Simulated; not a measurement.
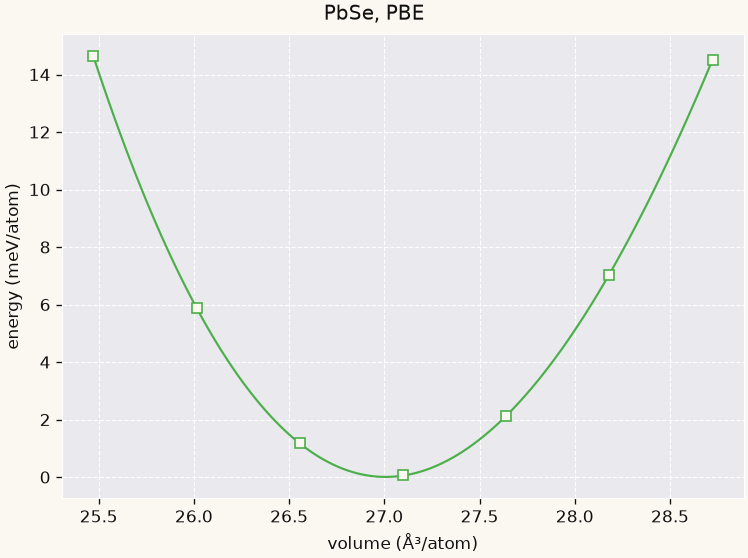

The picture above shows the energy against volume for PbSe, space group Pm-3m (No. 221).

The given structure:
```cif
data_structure
_symmetry_space_group_name_H-M 'P 1'
_symmetry_Int_Tables_number 1
_cell_length_a 3.7843
_cell_length_b 3.7843
_cell_length_c 3.7843
_cell_angle_alpha 90.000
_cell_angle_beta 90.000
_cell_angle_gamma 90.000
_cell_volume 54.20
loop_
_atom_site_label
_atom_site_type_symbol
_atom_site_fract_x
_atom_site_fract_y
_atom_site_fract_z
_atom_site_occupancy
Pb1 Pb 0.00000 0.00000 0.00000 1
Se1 Se 0.50000 0.50000 0.50000 1
```

How it was computed, with an electronic-structure code: plane-wave DFT, no spin polarisation; energies at scaled volumes of the given cell, shape and fractions fixed, counted from the fit's minimum, third-order Birch-Murnaghan fit. Level: PBE.

```csv
setting,value
k mesh,7×7×7
occupations,Fermi–Dirac
smearing width,0.05 eV
potentials,built-in PAW
wave cutoff,420 eV
density cutoff,1680 eV
```

This calculation gives: equilibrium volume 27.01 Å³/atom and bulk modulus 48.0 GPa.

Now Se is replaced by Li on all its sites, which gives LiPb in the same structure. The second calculation uses k mesh 8×8×8. How do these quantities change?

The equilibrium volume falls from 27.01 to 22.85 Å³/atom (−15 %) and the bulk modulus falls from 48.0 to 31.9 GPa (−34 %).

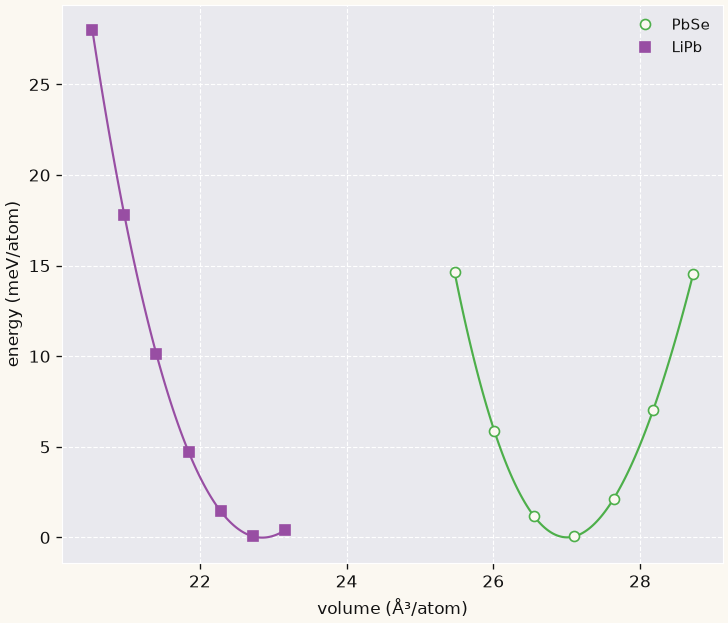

The two results together.

For both, limits of the calculation: spin-orbit coupling left out, heavy elements.

V0 and the bulk modulus come from third-order Birch–Murnaghan fits.

Of two timed runs behind this (PBE equation of state; inputs of 2 atoms), the shorter took 6.7 s of wall time and the longer 7.2 s, on 2 threads of Intel Xeon Platinum 8259CL (Skylake/Cascade Lake). The hosts were shared, and the program was a development build.
